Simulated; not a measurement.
## GaP: geometry relaxation (part 2 of 2)

Continued. System: GaP (6 atoms in the cell). Method: DFT PBE, scalar-relativistic, plane waves, PAW, spin-polarised; cutoff 420 eV, 1×1×1 k-mesh, Gaussian smearing of 0.05 eV, collinear spins. The structure derives from a Materials Project entry. It belongs to a series of runs on one base structure; here: cluster of 6 atoms cut as a sphere about cell point 1/2, atoms shaken.

Geometry of the input (Å; fractional positions):
```
12.4000  0.0000  0.0000
0.0000  13.3000  0.0000
0.0000  0.0000  9.9000
Ga 0.3448  0.4233  0.5311
Ga 0.6588  0.4189  0.5242
Ga 0.4895  0.6781  0.5460
P  0.5093  0.3223  0.4647
P  0.3551  0.5870  0.4608
P  0.6706  0.5869  0.4721
```

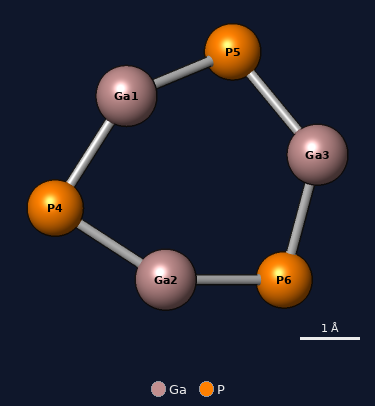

Figure 1. The geometry at step 3 of the log (ball-and-stick view of the molecule without its box, seen at a tilt; atoms are numbered from 1 in the order of the input).

**What the program printed, continued**
```
relax step   5: F+E_penalty+E_count = -13612.12373406 eV  Δ(F+E_penalty+E_count) = -5.769e-1 eV  max|allowed force component| = 1.025e0 eV/Å  Δτ_max = 0.1953 Å  (15 SCF iters, dr2 threshold 1.00e-4 eV, accepted)
SCF 6 converged in 11 iterations: F = -13612.322653 eV  dr2 = 3.06e-9
relax step   6: F+E_penalty+E_count = -13612.32265266 eV  Δ(F+E_penalty+E_count) = -1.989e-1 eV  max|allowed force component| = 5.508e-1 eV/Å  Δτ_max = 0.1950 Å  (11 SCF iters, dr2 threshold 1.00e-4 eV, accepted)
SCF 7 converged in 10 iterations: F = -13612.347317 eV  dr2 = 3.62e-8
relax step   7: F+E_penalty+E_count = -13612.34731683 eV  Δ(F+E_penalty+E_count) = -2.466e-2 eV  max|allowed force component| = 4.967e-1 eV/Å  Δτ_max = 0.1682 Å  (10 SCF iters, dr2 threshold 8.76e-5 eV, accepted)
SCF 8 converged in 10 iterations: F = -13612.400301 eV  dr2 = 1.98e-8
relax step   8: F+E_penalty+E_count = -13612.40030069 eV  Δ(F+E_penalty+E_count) = -5.298e-2 eV  max|allowed force component| = 6.704e-2 eV/Å  Δτ_max = 0.1432 Å  (10 SCF iters, dr2 threshold 7.13e-5 eV, accepted)
SCF 9 converged in 16 iterations: F = -13612.382822 eV  dr2 = 3.56e-10
relax step   9: F+E_penalty+E_count = -13612.38282200 eV  Δ(F+E_penalty+E_count) = +1.748e-2 eV  max|allowed force component| = 1.687e-1 eV/Å  Δτ_max = 0.1695 Å  (16 SCF iters, rejected (line search))
SCF iter   1: F=—  HF=-13612.341666 eV  |F-HF|=—  |Δ(HF+E_count)|=         —  Δρ=3.07e-3 (↑2.15e-3 ↓3.07e-3)  dr2=6.15e-2  dr2_m=9.41e-2  M=0.000 μB ∫|m|=0.046 μB  β_m=0.30  ethr=1.19e-3  ⟨swp⟩=5.0  Hψ=196  notcnv=0  defer=2
preconditioner: auto → Resta (q_TF=auto, 1.546 Å⁻¹)  ε∞=1.3  [insulator: Δε(μ)=0.714 eV  Ē_g=13.071 eV  σ=0.050 eV  W_gap=1.00  n_scr=100 (ndim 8)  ℏωp=6.8 eV  f_vac=0.823  D(μ)=0.00/eV (n_scr^D=0)  ε∞_Penn≈1.3  vacuum switching on, ρ_ref=1.2e-2 e/Å³]
spin=Collinear: Resta preconditioning applied to the charge; magnetization (m = ρ↑ − ρ↓) channel mixes plain (no charge-response kernel on spin).
SCF iter   2: F=—  HF=-13612.368898 eV  |F-HF|=—  |Δ(HF+E_count)|=   2.72e-2  Δρ=2.14e-3 (↑1.50e-3 ↓2.14e-3)  dr2=1.58e-2  dr2_m=4.68e-2  M=0.000 μB ∫|m|=0.036 μB  β_m=0.48  ethr=1.14e-4  ⟨swp⟩=2.0  Hψ=112  notcnv=0  defer=2
SCF iter   3: F=—  HF=-13612.405719 eV  |F-HF|=—  |Δ(HF+E_count)|=   3.68e-2  Δρ=8.13e-4 (↑6.30e-4 ↓8.13e-4)  dr2=3.79e-2  dr2_m=5.60e-3  M=0.000 μB ∫|m|=0.019 μB  β_m=0.42  ethr=2.92e-5  ⟨swp⟩=4.0  Hψ=165  notcnv=0  defer=2
SCF iter   4: F=—  HF=-13612.402918 eV  |F-HF|=—  |Δ(HF+E_count)|=   2.80e-3  Δρ=1.21e-4 (↑1.12e-4 ↓1.21e-4)  dr2=8.31e-4  dr2_m=1.44e-4  M=0.000 μB ∫|m|=0.011 μB  β_m=0.40  ethr=2.92e-5  ⟨swp⟩=3.0  Hψ=104  notcnv=0  defer=2
SCF iter   5: F=—  HF=-13612.402892 eV  |F-HF|=—  |Δ(HF+E_count)|=   2.59e-5  Δρ=5.28e-5 (↑5.28e-5 ↓4.82e-5)  dr2=1.05e-4  dr2_m=2.35e-5  M=0.000 μB ∫|m|=0.009 μB  β_m=0.44  ethr=1.54e-6  ⟨swp⟩=2.0  Hψ=86  notcnv=0  defer=2
SCF iter   6: F=—  HF=-13612.402897 eV  |F-HF|=—  |Δ(HF+E_count)|=   4.56e-6  Δρ=2.40e-5 (↑2.40e-5 ↓1.98e-5)  dr2=1.10e-5  dr2_m=4.82e-6  M=0.000 μB ∫|m|=0.006 μB  β_m=0.53  ethr=1.95e-7  ⟨swp⟩=2.5  Hψ=111  notcnv=0  defer=2
SCF iter   7: F=—  HF=-13612.402970 eV  |F-HF|=—  |Δ(HF+E_count)|=   7.30e-5  Δρ=1.08e-5 (↑1.08e-5 ↓9.93e-6)  dr2=1.11e-5  dr2_m=9.45e-7  M=0.000 μB ∫|m|=0.004 μB  β_m=0.45  ethr=2.04e-8  ⟨swp⟩=3.0  Hψ=136  notcnv=0  defer=2
SCF iter   8: F=—  HF=-13612.402969 eV  |F-HF|=—  |Δ(HF+E_count)|=   3.78e-7  Δρ=5.79e-6 (↑5.45e-6 ↓5.79e-6)  dr2=3.49e-7  dr2_m=4.28e-7  M=0.000 μB ∫|m|=0.003 μB  β_m=0.49  ethr=2.04e-8  ⟨swp⟩=2.0  Hψ=76  notcnv=0  defer=2
SCF iter   9: F=—  HF=-13612.402970 eV  |F-HF|=—  |Δ(HF+E_count)|=   9.63e-7  Δρ=3.59e-6 (↑3.23e-6 ↓3.59e-6)  dr2=4.03e-8  dr2_m=1.68e-7  M=0.000 μB ∫|m|=0.002 μB  β_m=0.63  ethr=1.85e-10  ⟨swp⟩=20.0  Hψ=576  notcnv=0
iter 10 did not close the SCF: its close was put off for a magnetic moment that had not settled (scf_convergence_deferred on its scf_iter line)
SCF iter  10: F=-13612.402971 eV  HF=-13612.402971 eV  |F-HF|=3.33e-8  |Δ(HF+E_count)|=   6.09e-7  Δρ=1.57e-6 (↑1.51e-6 ↓1.57e-6)  dr2=4.64e-8  dr2_m=3.24e-8  M=0.000 μB ∫|m|=0.001 μB  β_m=0.63  ethr=7.46e-11  ⟨swp⟩=10.5  Hψ=506  notcnv=0
iter 11 did not close the SCF: its close was put off for a magnetic moment that had not settled (scf_convergence_deferred on its scf_iter line)
SCF iter  11: F=-13612.402971 eV  HF=-13612.402971 eV  |F-HF|=7.77e-9  |Δ(HF+E_count)|=   1.18e-7  Δρ=8.18e-7 (↑7.97e-7 ↓8.18e-7)  dr2=1.33e-8  dr2_m=8.43e-9  M=0.000 μB ∫|m|=0.001 μB  β_m=0.64  ethr=7.46e-11  ⟨swp⟩=7.5  Hψ=459  notcnv=0
iter 12 did not close the SCF: its close was put off for a magnetic moment that had not settled (scf_convergence_deferred on its scf_iter line)
SCF iter  12: F=-13612.402971 eV  HF=-13612.402971 eV  |F-HF|=6.91e-10  |Δ(HF+E_count)|=   3.26e-8  Δρ=4.58e-7 (↑3.62e-7 ↓4.58e-7)  dr2=4.39e-9  dr2_m=2.16e-9  M=0.000 μB ∫|m|=0.000 μB  β_m=0.64  ethr=2.46e-11  ⟨swp⟩=7.0  Hψ=451  notcnv=0
iter 13 did not close the SCF: its close was put off for a magnetic moment that had not settled (scf_convergence_deferred on its scf_iter line)
SCF iter  13: F=-13612.402971 eV  HF=-13612.402971 eV  |F-HF|=1.88e-9  |Δ(HF+E_count)|=   9.43e-9  Δρ=2.20e-7 (↑2.20e-7 ↓1.49e-7)  dr2=3.08e-9  dr2_m=3.61e-10  M=0.000 μB ∫|m|=0.000 μB  β_m=0.55  ethr=8.12e-12  ⟨swp⟩=7.5  Hψ=453  notcnv=0
iter 14 did not close the SCF: its close was put off for a magnetic moment that had not settled (scf_convergence_deferred on its scf_iter line)
SCF iter  14: F=-13612.402971 eV  HF=-13612.402971 eV  |F-HF|=1.13e-10  |Δ(HF+E_count)|=  3.09e-10  Δρ=1.25e-7 (↑1.16e-7 ↓1.25e-7)  dr2=6.44e-10  dr2_m=1.84e-10  M=0.000 μB ∫|m|=0.000 μB  β_m=0.50  ethr=5.70e-12  ⟨swp⟩=6.0  Hψ=398  notcnv=0
iter 15 did not close the SCF: its close was put off for a magnetic moment that had not settled (scf_convergence_deferred on its scf_iter line)
SCF iter  15: F=-13612.402971 eV  HF=-13612.402971 eV  |F-HF|=8.37e-11  |Δ(HF+E_count)|=  4.55e-10  Δρ=6.80e-8 (↑6.44e-8 ↓6.80e-8)  dr2=5.60e-11  dr2_m=5.81e-11  M=0.000 μB ∫|m|=0.000 μB  β_m=0.60  ethr=1.19e-12  ⟨swp⟩=6.0  Hψ=352  notcnv=0
SCF iter  16: F=-13612.402971 eV  HF=-13612.402971 eV  |F-HF|=3.64e-11  |Δ(HF+E_count)|=  1.82e-10  Δρ=3.61e-8 (↑3.16e-8 ↓3.61e-8)  dr2=5.45e-11  dr2_m=1.32e-11  M=0.000 μB ∫|m|=0.000 μB  ethr=1.00e-12  ⟨swp⟩=5.0  Hψ=349  notcnv=0
the starting moments were not kept: the SCF closed with an absolute magnetisation of 1.3e-5 μB, where they sum to 2.4 μB in size (6 sites). That is at most 0.1 of that sum. Measured as dr2_m measures the in/out step, that magnetisation stands 7.6e-12 eV from none, at or under the dr2_threshold of 1.0e-7 eV: it is no larger than a step whose dr2_m would equal this threshold.
SCF 10 converged in 16 iterations: F = -13612.402971 eV  dr2 = 5.45e-11
relax step  10: F+E_penalty+E_count = -13612.40297091 eV  Δ(F+E_penalty+E_count) = -2.670e-3 eV  max|allowed force component| = 2.540e-2 eV/Å  Δτ_max = 0.0563 Å  (16 SCF iters, accepted)
WARN: The output density's exchange-correlation potential varies sharply where the density is thin. Do not read a vacuum level from v_tot or v_xc, or from such a field of the output density. On a cell that repeats whose density bears no net charge and no dipole along the vacuum's axis use v_es (v_loc + v_h of the components); under efield.dipole_correction with no amplitude use v_es + v_field, which holds any external_charges[].barrier, or the levels of the report's work_function block, which leave it out; under a non-zero efield.amplitude the vacuum is tilted and has no level; on a cell that repeats and bears such a dipole with no correction it is tilted too, and efield.dipole_correction with no amplitude gives each side of its ramp a level where efield: is served; in a cell that repeats whose density bears a net charge (total_charge, or a fill off its count) it is curved and has none; of a slab under crystal.periodic whose density bears no net charge use v_es, which has a level on each side, short of where the two are joined; of another it falls or rises all the way out and has none; of a slab beside external_charges read slab_vacuum_level instead, which it has where they leave it neutral. The grid or the basis barely resolves most such structure, and the values can differ between equally converged runs; as a rule a tighter scf.convergence.dr2_threshold does not remove it. Where the density itself ripples (under the LDA too) a higher basis.ecutwfc lessens it. The files hold the spikes' plane waves up to the density's cutoff. Files: v_tot_of_output_density and the like, and their columns of v_z.tsv (output.write_potential); v_xc_of_output_density and the like, and their columns of v_comp_z.tsv (output.write_potential_components). Measured: with its Gaussian average of σ = 0.25 Å subtracted twice, the exchange-correlation potential is over 0.1 eV at 499 of the grid points where the equally averaged density (valence and model cores) is under 1e-3 e/Å³, and 0.405 eV at the most among them, at an averaged density of 2.6e-5 e/Å³. The input density's (outcome.potential() and, of a run that writes arrays, v_tot and v_xc) is over 0.1 eV, so measured, at 499 points of its own thin density, 0.405 eV at the most. See output.write_potential in the manual, Limitations
SCF converged after 16 iterations
Magnetization: 0.0000 μB (27.0000 up, 27.0000 down)
Absolute magnetization: 0.0000 μB (∫|ρ↑−ρ↓|, with the PAW one-centre terms)
Spin contamination: 0.0000 ħ² per cell (⟨S²⟩ above its minimum at these occupations)
Per-site moments (μB) at R_I (Å): [(-3.953374338449887e-7, 0.9205784878393019), (-7.37072050177296e-8, 0.9226397304926514), (-1.2684532365946947e-7, 0.921751125209712), (2.980413971058917e-7, 0.9207334349843576), (1.3927957677738733e-6, 0.9205784878393019), (-2.897428029387476e-7, 0.921751125209712)]
Free energy (F): -13612.402971 eV
Harris-Foulkes:  -13612.402971 eV  (|F-HF|=3.64e-11)
Internal energy: -13612.402971 eV  (E = F + TS)
E sigma→0 (E₀):  -13612.402971 eV
Fermi energy:    -4.129833 eV
--- Per-component energies (eV) ---
  E_band       = -776.192235
  E_kinetic    = 545.323500
  E_local      = -16360.272649  (includes V_loc(G=0)·N_el)
  E_nonlocal   = 1370.595833
  E_hartree    = 7628.301014
  E_xc         = -384.972781
  E_vxc        = -346.093052  (∫ρ·V_xc dr)
  E_paw        = -7666.405765  (= ΣΔE_a)
  E_vpaw       = -1242.347683  (= ΣTr[D̂ρ^β])
  E_aug_tail   = -0.000337  (compensation charges beyond the density's cutoff)
  E_ewald      = 1255.028214
  E_smearing   = -0.000000  (= −TS)
  E_closure    = 0.000000  (closes the sum)
  Σ components = -13612.402971   (vs F -13612.402971, Δ=0.00e0)
--- Forces (eV/Å), atoms counted from 1 ---
  atom   1  Ga    -0.00602584    -0.02540004     0.01565104
  atom   2  Ga     0.00760911    -0.00096427     0.00791580
  atom   3  Ga     0.02392759     0.00074284     0.01806350
  atom   4  P     -0.02351651     0.01480416    -0.01267974
  atom   5  P     -0.01143630    -0.00824364    -0.01809499
  atom   6  P      0.00943606     0.01906426    -0.01085584
  max |Σ_I F_I| component: 5.88e-6 eV/Å
--- Band table (eV) ---
  k-point 0 ↑: bands = ["-19.3878", "-19.2663", "-19.2651", "-19.2607", "-19.2171", "-19.1774", "-19.1652", "-19.1290", "-19.1227", "-19.0492", "-19.0458", "-19.0054", "-19.0032", "-18.9594", "-18.9569", "-14.7271", "-13.7353", "-13.7043", "-8.9099", "-8.7715", "-8.7648", "-5.9966", "-5.9078", "-5.8735", "-5.6945", "-4.5346", "-4.4649", "-3.7947", "-1.6094", "-1.4075", "-1.3277", "-0.9604", "-0.7032", "-0.6394", "0.1405"]
  k-point 0 ↓: bands = ["-19.3878", "-19.2663", "-19.2651", "-19.2607", "-19.2171", "-19.1774", "-19.1652", "-19.1290", "-19.1227", "-19.0492", "-19.0458", "-19.0054", "-19.0032", "-18.9594", "-18.9569", "-14.7271", "-13.7353", "-13.7043", "-8.9099", "-8.7715", "-8.7648", "-5.9966", "-5.9078", "-5.8735", "-5.6945", "-4.5346", "-4.4649", "-3.7947", "-1.6094", "-1.4075", "-1.3277", "-0.9604", "-0.7032", "-0.6394", "0.1405"]
--- Relaxed structure (10 steps of the walk, 9 accepted, 0 SCFs on fresh bases) ---
  F+E_penalty+E_count = -13612.40297091 eV   max|allowed force component| = 2.540e-2 eV/Å
  atoms:
    - { symbol: Ga, position: [0.39280520738271896, 0.44185585645141157, 0.4973948609301767] }
    - { symbol: Ga, position: [0.6162680119247806, 0.44375117166791034, 0.4861077613490167] }
    - { symbol: Ga, position: [0.5040868528503367, 0.6225264936123727, 0.5142178234691512] }
    - { symbol: P, position: [0.5056307485421844, 0.31127370314102304, 0.5067660306245463] }
    - { symbol: P, position: [0.32687029403538403, 0.5977574019313567, 0.4860170555166622] }
    - { symbol: P, position: [0.6825008334645956, 0.599293689895925, 0.5084082249104466] }
--- Löwdin populations: 6 sites ---
  site symbol       q [e]    m [muB]
     0     Ga     12.7001    -0.0000
     1     Ga     12.6923    -0.0000
     2     Ga     12.6913    -0.0000
     3      P      5.1714     0.0000
     4      P      5.1639     0.0000
     5      P      5.1760    -0.0000
  spilling = 0.007501 (of n_electrons = 54.000000)
```

**Trajectory as extended XYZ (Å, eV, eV/Å), 10 frames, from step=1 to step=10**
```
6
Lattice="12.4000 0.0000 0.0000 0.0000 13.3000 0.0000 0.0000 0.0000 9.9000" Properties=species:S:1:pos:R:3:forces:R:3 step=1 energy=-13609.79623
Ga    4.2755    5.6294    5.2582    1.3262  -0.2858  -0.3186
Ga    8.1694    5.5708    5.1895   -1.1822   0.4990  -0.2628
Ga    6.0701    9.0185    5.4053    1.5439  -0.6092  -0.0846
P     6.3151    4.2865    4.6001   -0.2663   0.3879   0.4378
P     4.4035    7.8075    4.5620   -0.8703  -0.2270  -0.1973
P     8.3156    7.8063    4.6741   -0.5513   0.2351   0.4256
6
Lattice="12.4000 0.0000 0.0000 0.0000 13.3000 0.0000 0.0000 0.0000 9.9000" Properties=species:S:1:pos:R:3:forces:R:3 step=2 energy=-13610.49612
Ga    4.4224    5.6232    5.2415    0.9560  -0.0098  -0.3906
Ga    7.9989    5.6646    5.1801   -0.8763   0.3231  -0.3276
Ga    6.1954    8.8923    5.3835    0.6995  -0.5252  -0.1545
P     6.2738    4.2574    4.6221   -0.1263  -0.0004   0.4572
P     4.3831    7.8056    4.5557   -0.5366   0.0132   0.0872
P     8.2756    7.8757    4.7063   -0.1163   0.1992   0.3285
6
Lattice="12.4000 0.0000 0.0000 0.0000 13.3000 0.0000 0.0000 0.0000 9.9000" Properties=species:S:1:pos:R:3:forces:R:3 step=3 energy=-13611.10066
Ga    4.5947    5.6544    5.1558    1.0494   0.1998  -0.4124
Ga    7.8365    5.7403    5.1073   -0.9913   0.1729  -0.2466
Ga    6.2692    8.7734    5.3454   -0.2167  -0.6443   0.0117
P     6.2581    4.1533    4.7163    0.0158  -0.2203   0.4659
P     4.2878    7.8583    4.5960   -0.2200   0.3438   0.1704
P     8.3029    7.9392    4.7684    0.3632   0.1481   0.0107
6
Lattice="12.4000 0.0000 0.0000 0.0000 13.3000 0.0000 0.0000 0.0000 9.9000" Properties=species:S:1:pos:R:3:forces:R:3 step=4 energy=-13611.54687
Ga    4.7648    5.7137    5.0811    0.4563   0.3915  -0.4379
Ga    7.6949    5.7951    5.0663   -0.5382   0.1631  -0.3217
Ga    6.2864    8.6573    5.3550   -0.5677  -0.5822  -0.2832
P     6.2602    4.0567    4.7953    0.0666   0.2617   0.4149
P     4.2117    7.9213    4.6145    0.1193  -0.0817   0.4489
P     8.3312    7.9747    4.7770    0.4637  -0.1524   0.1791
6
Lattice="12.4000 0.0000 0.0000 0.0000 13.3000 0.0000 0.0000 0.0000 9.9000" Properties=species:S:1:pos:R:3:forces:R:3 step=5 energy=-13612.12373
Ga    4.8577    5.7825    4.9770   -0.0817   1.0247  -0.1872
Ga    7.6058    5.8615    4.9849   -0.0024   0.6817  -0.3254
Ga    6.2772    8.4817    5.2701   -0.3727  -0.9186  -0.3423
P     6.2649    4.0523    4.9017    0.0662   0.0281   0.2587
P     4.1081    7.9494    4.7029    0.3998  -0.4708   0.3091
P     8.4356    7.9916    4.8526   -0.0093  -0.3455   0.2872
6
Lattice="12.4000 0.0000 0.0000 0.0000 13.3000 0.0000 0.0000 0.0000 9.9000" Properties=species:S:1:pos:R:3:forces:R:3 step=6 energy=-13612.32265
Ga    4.9004    5.8778    4.9466   -0.2573  -0.2460  -0.1413
Ga    7.5752    5.9296    4.9104    0.4228  -0.2202  -0.1880
Ga    6.2557    8.2956    5.2157    0.0848   0.1236  -0.2362
P     6.2637    4.0857    4.9656   -0.0253   0.5508   0.1371
P     4.0703    7.9412    4.7379    0.2344  -0.0459   0.2093
P     8.4839    7.9891    4.9130   -0.4594  -0.1624   0.2190
6
Lattice="12.4000 0.0000 0.0000 0.0000 13.3000 0.0000 0.0000 0.0000 9.9000" Properties=species:S:1:pos:R:3:forces:R:3 step=7 energy=-13612.34732
Ga    4.8966    5.8638    4.7919   -0.3393   0.2529   0.2196
Ga    7.6105    5.9090    4.7485    0.2440  -0.0835   0.1941
Ga    6.2696    8.2901    5.0973   -0.4967  -0.0507   0.1032
P     6.2698    4.1423    5.1239    0.0675   0.0941  -0.2142
P     4.0520    7.9487    4.8735    0.1928  -0.1619  -0.1515
P     8.4508    7.9650    5.0542    0.3318  -0.0508  -0.1513
6
Lattice="12.4000 0.0000 0.0000 0.0000 13.3000 0.0000 0.0000 0.0000 9.9000" Properties=species:S:1:pos:R:3:forces:R:3 step=8 energy=-13612.40030
Ga    4.8609    5.8725    4.9302    0.0587   0.0496  -0.0091
Ga    7.6499    5.9008    4.8682   -0.0487   0.0023  -0.0333
Ga    6.2531    8.2788    5.0580   -0.0075  -0.0171   0.0092
P     6.2680    4.1380    4.9807    0.0006   0.0142   0.0235
P     4.0443    7.9525    4.8304    0.0640  -0.0330  -0.0008
P     8.4729    7.9763    5.0216   -0.0670  -0.0161   0.0104
6
Lattice="12.4000 0.0000 0.0000 0.0000 13.3000 0.0000 0.0000 0.0000 9.9000" Properties=species:S:1:pos:R:3:forces:R:3 step=9 energy=-13612.38282 accepted=F
Ga    4.8810    5.8761    4.8895   -0.1687  -0.0522   0.0546
Ga    7.6249    5.9047    4.7006    0.0992   0.0468   0.1478
Ga    6.2508    8.2721    5.2208   -0.0686  -0.0056  -0.0899
P     6.2702    4.1480    5.1073   -0.0047   0.1084  -0.1210
P     4.0734    7.9473    4.7510    0.0202  -0.0505   0.0394
P     8.4489    7.9707    5.0201    0.1226  -0.0468  -0.0309
6
Lattice="12.4000 0.0000 0.0000 0.0000 13.3000 0.0000 0.0000 0.0000 9.9000" Properties=species:S:1:pos:R:3:forces:R:3 step=10 energy=-13612.40297
Ga    4.8708    5.8767    4.9242   -0.0060  -0.0254   0.0157
Ga    7.6417    5.9019    4.8125    0.0076  -0.0010   0.0079
Ga    6.2507    8.2796    5.0908    0.0239   0.0007   0.0181
P     6.2698    4.1399    5.0170   -0.0235   0.0148  -0.0127
P     4.0532    7.9502    4.8116   -0.0114  -0.0082  -0.0181
P     8.4630    7.9706    5.0332    0.0094   0.0191  -0.0109
```

**Key numbers**

- outcome: converged
- electrons treated: 54
- free energy: −13612.4030 eV
- Fermi energy: −4.130 eV
- gap on the k-point mesh: 0.67 eV
- net moment of the cell: 0.00 μB
- integrated absolute moment: 0.00 μB
- final volume: 1632.71 Å³
- largest force (length of the vector) at the end: 0.031 eV/Å
- hardware: 4 threads of Arm Neoverse V1, 24 GiB of memory available, shared host
- wall time: 90 s (CPU time 5.8 min)
- peak memory: 1.4 GiB

**Remarks**

The program warns: starting moments were lost or changed; the exchange-correlation potential is rough where the density is thin.
